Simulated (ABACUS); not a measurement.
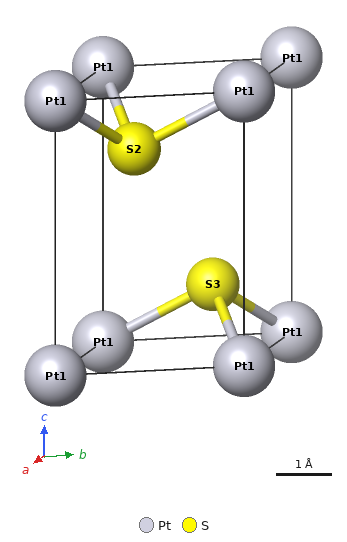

**Figure 1.** The input geometry (ball-and-stick view of the cell of the calculation, seen slightly off an axis; atoms are numbered from 1 in the order of the input). Near neighbours in the crystal (not all of them lie inside the picture): Pt has 6 S at 2.39 Å; S has 3 Pt at 2.39 Å.

# PtS2: single-point calculation at one volume of an equation of state (part 1 of 2)

The run: single-point calculation at one volume of an equation of state of PtS2 (3 atoms in the cell). Method and program: Kohn-Sham DFT of a periodic cell, PBE, PseudoDojo NC SR 0.4.1 PBE standard, no spin polarisation (ABACUS 3.10.1).

The structure derives from an entry of the Crystallography Open Database. It belongs to a series of runs on one base structure; here: volume scaled by 1.06.

## What the program printed
```
ABACUS v3.10.1

               Atomic-orbital Based Ab-initio Computation at UStc

 ------------------------------------------------------------------------------------

 READING GENERAL INFORMATION
                           global_out_dir = OUT.PtS2/
                           global_in_card = INPUT
                               pseudo_dir = ./
                              orbital_dir = ./
                                    DSIZE = 4
                                    GSIZE = 1

 READING UNITCELL INFORMATION
                                    ntype = 2
                  lattice constant (Bohr) = 1.88973
              lattice constant (Angstrom) = 1

 READING ATOM TYPE 1
                               atom label = Pt
                      L=0, number of zeta = 3
                      L=1, number of zeta = 2
                      L=2, number of zeta = 2
                      L=3, number of zeta = 1
             number of atom for this type = 1

 READING ATOM TYPE 2
                               atom label = S
                      L=0, number of zeta = 2
                      L=1, number of zeta = 2
                      L=2, number of zeta = 1
             number of atom for this type = 2

                        TOTAL ATOM NUMBER = 3
DIRECT COORDINATES
    atom                   x                   y                   z     mag                  vx                  vy                  vz
taud_Pt1            0.0000000000        0.0000000000        0.0000000000  0.0000        0.0000000000        0.0000000000        0.0000000000
taud_S1            0.6666666667        0.3333333333        0.7730000000  0.0000        0.0000000000        0.0000000000        0.0000000000
taud_S2            0.3333333333        0.6666666667        0.2270000000  0.0000        0.0000000000        0.0000000000        0.0000000000

                          Volume (Bohr^3) = 391.879
                             Volume (A^3) = 58.0703

 Lattice vectors: (Cartesian coordinate: in unit of a_0)
             +3.61269                  +0                  +0
             -1.80635            +3.12868                  +0
                   +0                  +0            +5.13763
 Reciprocal vectors: (Cartesian coordinate: in unit of 2 pi/a_0)
            +0.276802           +0.159812                  -0
                   -0           +0.319623                  -0
                   +0                  -0           +0.194642
 The esolver type has been set to : ksdft_lcao

                PAO radial cut off (Bohr) = 10

 Read in pseudopotential file is Pt.upf
                     pseudopotential type = NC
          exchange-correlation functional = PBE
                 nonlocal core correction = 1
                        valence electrons = 18
                                     lmax = 3
                           number of zeta = 4
                     number of projectors = 8
                           L of projector = 0
                           L of projector = 0
                           L of projector = 1
                           L of projector = 1
                           L of projector = 2
                           L of projector = 2
                           L of projector = 3
                           L of projector = 3
                PAO radial cut off (Bohr) = 10

 Read in pseudopotential file is S.upf
                     pseudopotential type = NC
          exchange-correlation functional = PBE
                 nonlocal core correction = 1
                        valence electrons = 6
                                     lmax = 2
                           number of zeta = 2
                     number of projectors = 6
                           L of projector = 0
                           L of projector = 0
                           L of projector = 1
                           L of projector = 1
                           L of projector = 2
                           L of projector = 2
     initial pseudo atomic orbital number = 18

 SETUP THE ELECTRONS NUMBER
            electron number of element Pt = 18
      total electron number of element Pt = 18
             electron number of element S = 6
       total electron number of element S = 12
            AUTOSET number of electrons:  = 30
                           occupied bands = 15
                                   NLOCAL = 52
                                   NBANDS = 19
                                   NBANDS = 19
                                   NLOCAL = 52

%%%%%%%%%%%%%%%%%%%%%%%%%%%%%%%%%%%%%%%%%%%%%%%%%%%%%%%%%%%%%%%%%%%%%%%%%%%%%%%%%%%%%%%%%%%%%%%%%%%%%%%%%%
 Warning: the number of valence electrons in pseudopotential > 10 for Pt: [Xe] 4f14 5d9 6s1
 Pseudopotentials with additional electrons can yield (more) accurate outcomes, but may be less efficient.
 If you're confident that your chosen pseudopotential is appropriate, you can safely ignore this warning.
%%%%%%%%%%%%%%%%%%%%%%%%%%%%%%%%%%%%%%%%%%%%%%%%%%%%%%%%%%%%%%%%%%%%%%%%%%%%%%%%%%%%%%%%%%%%%%%%%%%%%%%%%%

 SETUP THE PLANE WAVE BASIS
 energy cutoff for charge/potential (unit:Ry) = 400
            fft grid for charge/potential = [ 45, 45, 64 ]
                        fft grid division = [ 5, 5, 4 ]
        big fft grid for charge/potential = [ 9, 9, 16 ]
                                     nbxx = 324
                                     nrxx = 32400

 SETUP PLANE WAVES FOR CHARGE/POTENTIAL
                    number of plane waves = 53005
                         number of sticks = 1285

 PARALLEL PW FOR CHARGE/POTENTIAL
     PROC   COLUMNS(POT)             PW
        1            321          13251
        2            322          13254
        3            321          13249
        4            321          13251
 --------------- sum -------------------
        4           1285          53005
                            number of |g| = 2243
                                  max |g| = 36.1822
                                  min |g| = 0

----------- Double Check Mixing Parameters Begin ------------
mixing_type: broyden
mixing_beta: 0.7
mixing_gg0: 1
mixing_gg0_min: 0.1
mixing_ndim: 8
----------- Double Check Mixing Parameters End ------------

 LATTICE VECTORS: (CARTESIAN COORDINATE: IN UNIT OF A0)
             +3.61269                  +0                  +0
             -1.80635            +3.12868                  +0
                   +0                  +0            +5.13763
                       right hand lattice = 1
                                   NORM_A = 3.61269
                                   NORM_B = 3.61269
                                   NORM_C = 5.13763
                           ALPHA (DEGREE) = 90
                           BETA  (DEGREE) = 90
                           GAMMA (DEGREE) = 120

 The lattice vectors have been changed (STRU_SIMPLE.cif)

(for optimal symmetric configuration:)
                             BRAVAIS TYPE = 4
                     BRAVAIS LATTICE NAME = 04. Hexagonal cell
                                    ibrav = 4
                                    IBRAV = 4
                                  BRAVAIS = HEXAGONAL CELL
                       LATTICE CONSTANT A = 3.61269
                                C/A RATIO = 1.4221
Original cell was already a primitive cell.
                        ROTATION MATRICES = 24
              PURE POINT GROUP OPERATIONS = 12
                   SPACE GROUP OPERATIONS = 12
                                       C2 = 3
                                       C3 = 2
                                       C4 = 0
                                       C6 = 0
                                       S1 = 3
                                       S3 = 0
                                       S4 = 0
                                       S6 = 2
                              POINT GROUP = D_3d
                                       C2 = 3
                                       C3 = 2
                                       C4 = 0
                                       C6 = 0
                                       S1 = 3
                                       S3 = 0
                                       S4 = 0
                                       S6 = 2
               POINT GROUP IN SPACE GROUP = D_3d

 SETUP K-POINTS
                                    nspin = 1
                   Input type of k points = Monkhorst-Pack(Gamma)
                                   nkstot = 405
                       right hand lattice = 1
(for reciprocal lattice: )
                             BRAVAIS TYPE = 4
                     BRAVAIS LATTICE NAME = 04. Hexagonal cell
                                    ibrav = 4
                       right hand lattice = 1
(for k-lattice: )
                             BRAVAIS TYPE = 4
                     BRAVAIS LATTICE NAME = 04. Hexagonal cell
                                    ibrav = 4
                       right hand lattice = 1
                        ROTATION MATRICES = 24
                               nkstot_ibz = 50
K-POINTS REDUCTION ACCORDING TO SYMMETRY
     IBZ    DIRECT_X    DIRECT_Y    DIRECT_Z  WEIGHT  ibz2bz
       1  0.00000000  0.00000000  0.00000000  0.0025       0
       2 -0.11111111  0.11111111  0.00000000  0.0148       1
       3 -0.22222222  0.22222222  0.00000000  0.0148       2
       4 -0.33333333  0.33333333  0.00000000  0.0148       3
       5 -0.44444444  0.44444444  0.00000000  0.0148       4
       6 -0.11111111  0.22222222  0.00000000  0.0148      10
       7 -0.22222222  0.33333333  0.00000000  0.0296      11
       8 -0.33333333  0.44444444  0.00000000  0.0296      12
       9  0.44444444  0.44444444  0.00000000  0.0148      13
      10 -0.22222222  0.44444444  0.00000000  0.0148      20
      11  0.44444444  0.33333333  0.00000000  0.0296      21
      12  0.33333333  0.33333333  0.00000000  0.0049      30
      13  0.00000000  0.00000000  0.20000000  0.0049      81
      14 -0.11111111  0.11111111  0.20000000  0.0148      82
      15 -0.22222222  0.22222222  0.20000000  0.0148      83
      16 -0.33333333  0.33333333  0.20000000  0.0148      84
      17 -0.44444444  0.44444444  0.20000000  0.0148      85
      18  0.44444444 -0.44444444  0.20000000  0.0148      86
      19  0.33333333 -0.33333333  0.20000000  0.0148      87
      20  0.22222222 -0.22222222  0.20000000  0.0148      88
      21  0.11111111 -0.11111111  0.20000000  0.0148      89
      22 -0.11111111  0.22222222  0.20000000  0.0296      91
      23 -0.22222222  0.33333333  0.20000000  0.0296      92
      24 -0.33333333  0.44444444  0.20000000  0.0296      93
      25  0.44444444  0.44444444  0.20000000  0.0296      94
      26  0.44444444 -0.33333333  0.20000000  0.0296      95
      27  0.33333333 -0.22222222  0.20000000  0.0296      96
      28 -0.22222222  0.44444444  0.20000000  0.0296     101
      29  0.44444444  0.33333333  0.20000000  0.0296     102
      30  0.33333333  0.44444444  0.20000000  0.0296     103
[... 20 further k points ...]

                               nkstot now = 50
[... K-POINTS DIRECT COORDINATES: 50 rows ...]

           k-point number in this process = 50
       minimum distributed K point number = 50
[... stars of the k points ...]

[... K-POINTS CARTESIAN COORDINATES: 50 rows ...]

[... K-POINTS DIRECT COORDINATES: 50 rows ...]

 SETUP PLANE WAVES FOR WAVE FUNCTIONS
     energy cutoff for wavefunc (unit:Ry) = 100
              fft grid for wave functions = [ 45, 45, 64 ]
                    number of plane waves = 8511
                         number of sticks = 379

 PARALLEL PW FOR WAVE FUNCTIONS
     PROC   COLUMNS(POT)             PW
        1             95           2129
        2             95           2129
        3             95           2127
        4             94           2126
 --------------- sum -------------------
        4            379           8511

 SET NONLOCAL PSEUDOPOTENTIAL PROJECTORS
 SET NONLOCAL PSEUDOPOTENTIAL PROJECTORS
 max number of nonlocal projetors among all species is 8

 -------------------------------------------
 SELF-CONSISTENT
 -------------------------------------------

 SETUP SEARCHING RADIUS FOR PROGRAM TO SEARCH ADJACENT ATOMS
                  longest orb rcut (Bohr) = 7
   longest nonlocal projector rcut (Bohr) = 1.94
                     search radius (Bohr) = 17.9
              searching radius is (Bohr)) = 17.9
         searching radius unit is (Bohr)) = 1.89
                         PeriodicBoundary = 1
                        Radius(unit:lat0) = 9.46
                                   glayer = [ 5, 5, 3 ]
                             glayer_minus = [ 4, 4, 2 ]

Find the coordinate range of the input atom(unit:lat0).
                                  min_tau = [ -21.7, -12.5, -10.3 ]
                                  max_tau = [ 23.5, 14.6, 14.2 ]
                                BoxNumber = [ 9, 9, 5 ]

 SETUP EXTENDED REAL SPACE GRID FOR GRID INTEGRATION
                          real space grid = [ 45, 45, 64 ]
                 big cell numbers in grid = [ 9, 9, 16 ]
             meshcell numbers in big cell = [ 5, 5, 4 ]
                        extended fft grid = [ 11, 11, 12 ]
                dimension of extened grid = [ 32, 32, 41 ]
                            UnitCellTotal = 75
              Atom number in sub-FFT-grid = 3
    Local orbitals number in sub-FFT-grid = 52
                                ParaV.nnr = 24846
                                 init_chg = atomic

 LCAO ALGORITHM --------------- ION=   1  ELEC=   1--------------------------------

 Density error is 0.0804391274135
----------------------------------------------------------
     Energy           Rydberg                 eV
----------------------------------------------------------
 E_KohnSham     -305.1290471265      -4151.4936662311
 E_Harris       -315.2157538262      -4288.7303514011
 E_Fermi        0.8008734801         10.8964427070
----------------------------------------------------------

 LCAO ALGORITHM --------------- ION=   1  ELEC=   2--------------------------------

 Density error is 0.0954225296583
----------------------------------------------------------
     Energy           Rydberg                 eV
----------------------------------------------------------
 E_KohnSham     -305.1713813457      -4152.0696528323
 E_Harris       -290.7465811103      -3955.8101771186
 E_Fermi        0.7535544964         10.2526349050
----------------------------------------------------------

 LCAO ALGORITHM --------------- ION=   1  ELEC=   3--------------------------------

 Density error is 0.0202256546112
----------------------------------------------------------
     Energy           Rydberg                 eV
----------------------------------------------------------
 E_KohnSham     -305.3758869723      -4154.8520946276
 E_Harris       -307.8165295833      -4188.0587409179
 E_Fermi        0.7691882095         10.4653424842
----------------------------------------------------------

 LCAO ALGORITHM --------------- ION=   1  ELEC=   4--------------------------------

 Density error is 0.00158323965358
----------------------------------------------------------
     Energy           Rydberg                 eV
----------------------------------------------------------
 E_KohnSham     -305.3797798388      -4154.9050597935
 E_Harris       -305.4823638446      -4156.3007867961
 E_Fermi        0.7658329089         10.4196912768
----------------------------------------------------------

 LCAO ALGORITHM --------------- ION=   1  ELEC=   5--------------------------------

 Density error is 0.000528153869947
----------------------------------------------------------
     Energy           Rydberg                 eV
----------------------------------------------------------
 E_KohnSham     -305.3797898128      -4154.9051954964
 E_Harris       -305.4135257096      -4155.3641959201
 E_Fermi        0.7663776586         10.4271029775
----------------------------------------------------------

 LCAO ALGORITHM --------------- ION=   1  ELEC=   6--------------------------------

 Density error is 8.51180923239e-05
----------------------------------------------------------
     Energy           Rydberg                 eV
----------------------------------------------------------
 E_KohnSham     -305.3797912579      -4154.9052151579
 E_Harris       -305.3765536383      -4154.8611650835
 E_Fermi        0.7664766340         10.4284496065
----------------------------------------------------------

 LCAO ALGORITHM --------------- ION=   1  ELEC=   7--------------------------------

 Density error is 2.3147732631e-05
----------------------------------------------------------
     Energy           Rydberg                 eV
```

Command: `OMP_NUM_THREADS=1 mpirun -np 4 abacus > log`.
